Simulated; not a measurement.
A structure file:

```
In Sb
1.0
     4.69155    0.00000    0.00000
     0.00000    4.69155    0.00000
     0.00000    0.00000   13.54309
In Sb
4 4
Direct
  0.75000 0.00000 0.56398
  0.25000 0.50000 0.81137
  0.75000 0.50000 0.18863
  0.25000 0.00000 0.43602
  0.75000 0.50000 0.69002
  0.25000 0.00000 0.93788
  0.75000 0.00000 0.06212
  0.25000 0.50000 0.30998
```

### Give a crystallographic description of this input.

It has the composition InSb. It takes space group Pmma (No. 51) on a primitive orthorhombic lattice. Counting shared atoms by their share gives 4 In, 4 Sb, or 8 atoms. In takes two kinds of site: 2e with two Sb and two In in a tetrahedral arrangement (2.90 Å to Sb, 2.92 Å to In); 2f with four Sb in a tetrahedral arrangement at 2.86 to 2.90 Å. Sb takes two kinds of site: 2f with four In in a tetrahedral arrangement at 2.86 to 2.90 Å; 2e with two In and two Sb in a tetrahedral arrangement (2.90 Å to In, 2.89 Å to Sb). The bonds build a three-dimensional framework.

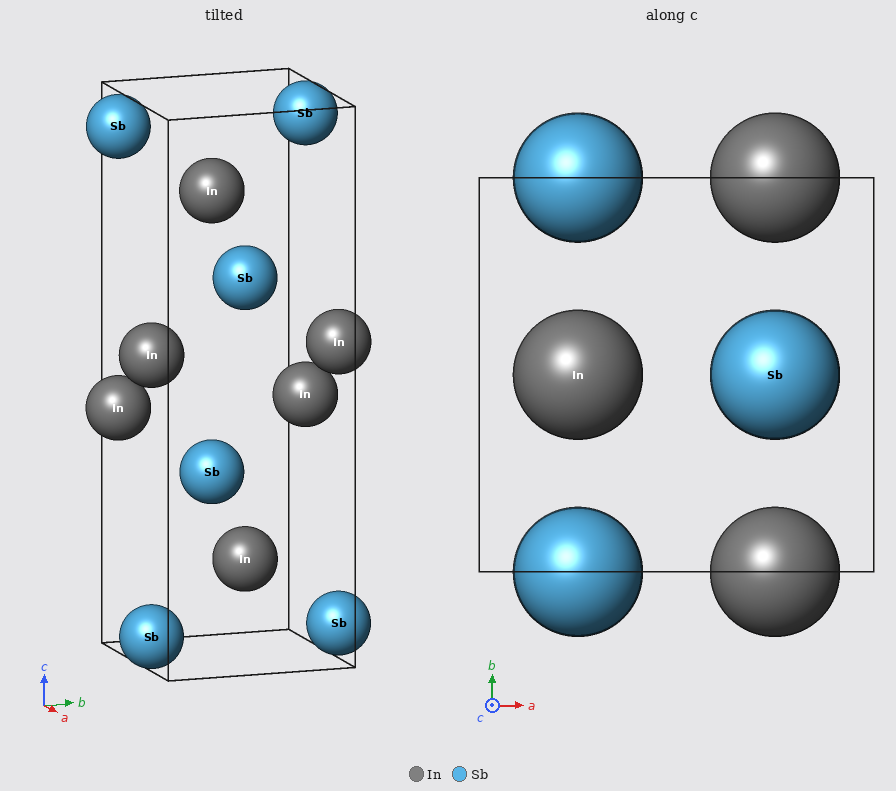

Shown here is a spheres-only view of the crystal, taken slightly off an axis and along the c axis. One conventional unit cell is framed, with atoms on its boundary repeated. Colours: indium grey, antimony blue.

Origin of the cell: a structure based on an entry of the Crystallography Open Database. Earlier steps of the study may have refined or changed the cell and positions. It was run through an electronic-structure code as a DFT input.

A run of the PBE single point behind this (8 atoms in its input) took 96 s on 2 threads of Arm Neoverse V2, with a peak memory of 2.3 GiB. The command was `dft run input.yaml --threads 2 --pin off --max-ram 5120MiB --backend cpu --events-out ev --progress --plain --runs-dir out`. The host was shared, and the program was a development build.
